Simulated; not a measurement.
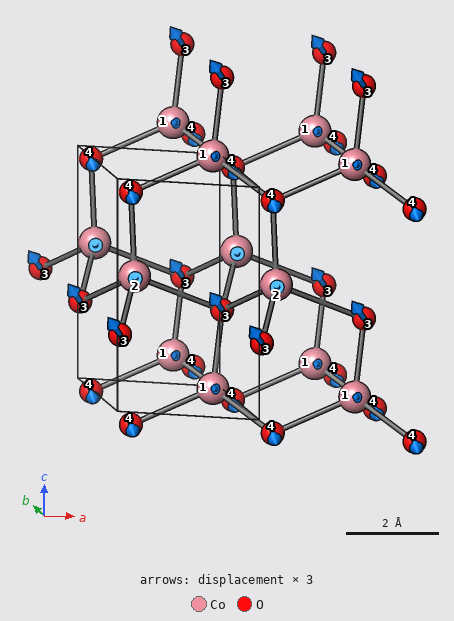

A relaxation of a crystal of CoO (set up in P1). The starting structure is drawn; blue arrows show the displacements (the part carried along by the change of the cell is left out), magnified 3 times.

Style: ball-and-stick. Shown: the cell of the calculation, repeated 2 × 2 × 1 with one cell outlined, slightly off an axis.

Case: cure: more steps.

Method: DFT PBEsol, scalar-relativistic, plane waves, PAW.

The input:
```yaml
crystal:
  lattice:
    - [3.1976457435, 0.0, 0.0]
    - [-1.5988228718, 2.7692424462, 0.0]
    - [0.0, 0.0, 5.22870971]
  atoms:
    - { symbol: Co, position: [-0.0525839992, -0.0189980525, -0.0076136781], spin: -2.3 }
    - { symbol: Co, position: [0.2944578004, 0.6223014381, 0.5029831599], spin: 2.3 }
    - { symbol: O, position: [0.0480863198, 0.1084093012, 0.3154337656], spin: 0.18 }
    - { symbol: O, position: [0.2866371263, 0.6862298558, 0.8546684844], spin: -0.18 }
basis:
  ecutwfc: 420
kpoints:
  mp_grid: { grid: [6, 6, 4] }
hamiltonian:
  xc: pbesol
scf:
  occupations: { method: gaussian, width: 0.1 }
output:
  forces: true
  stress: true
  eigenvalues: true
  populations: true
magnetization:
  spin_polarized: true
relax:
  adjacent_minimum: "off"
  f_tol: 0.005
  max_steps: 100
  cell: { stress_tol: 0.05 }
```

Launched with:
```bash
dft run input.yaml --threads 1 --pin off --max-ram 2560MiB --backend cpu --events-out ev --progress --plain --runs-dir out
```

Question: What happened in the run?

Answer: Over 11 accepted moves (14 points after the start) the energy falls by 201 meV per atom. The largest force component goes from 2 to 0.00083 eV/Å. The pressure goes from −3.20 to −0.01 GPa. The line search rejected the trial step at point 5 of the run, counted from 0. At 2 points the geometry stayed and the basis and grid were re-selected for the new cell (energy shift of 1.8 meV per atom at most each time). The atom that moves furthest relative to the cell is Co2 (0.21 Å roughly along [1 3 −1]). By element the largest moves are Co 0.21 Å, O 0.20 Å. The drawn cell changes as follows: a 3.198 → 2.813 Å (−12.0 %), b 3.198 → 3.166 Å (−1.0 %), c 5.229 → 5.211 Å (−0.3 %), γ 120.0° → 116.4°; the volume changes by −10.2 %. Some distances before and after: Co2–O3 2.332 → 1.926 Å, Co2–O3 (another image) 2.285 → 1.926 Å, Co1–O4 2.082 → 1.900 Å, Co2–O3 (another image) 1.729 → 1.900 Å. Bond angles that change, for instance: O3–Co2–O4 130.0° → 107.3°, O4–Co1–O4 111.5° → 93.9°, Co1–O4–Co1 111.5° → 93.9°. The space group (tolerance 0.01 Å) goes from P1 (No. 1) to Cmc2_1 (No. 36). Cost: 3.2 min on 1 thread of Intel(R) Xeon(R) 6975P-C (Granite Rapids) (shared host), peak memory 0.52 GiB.
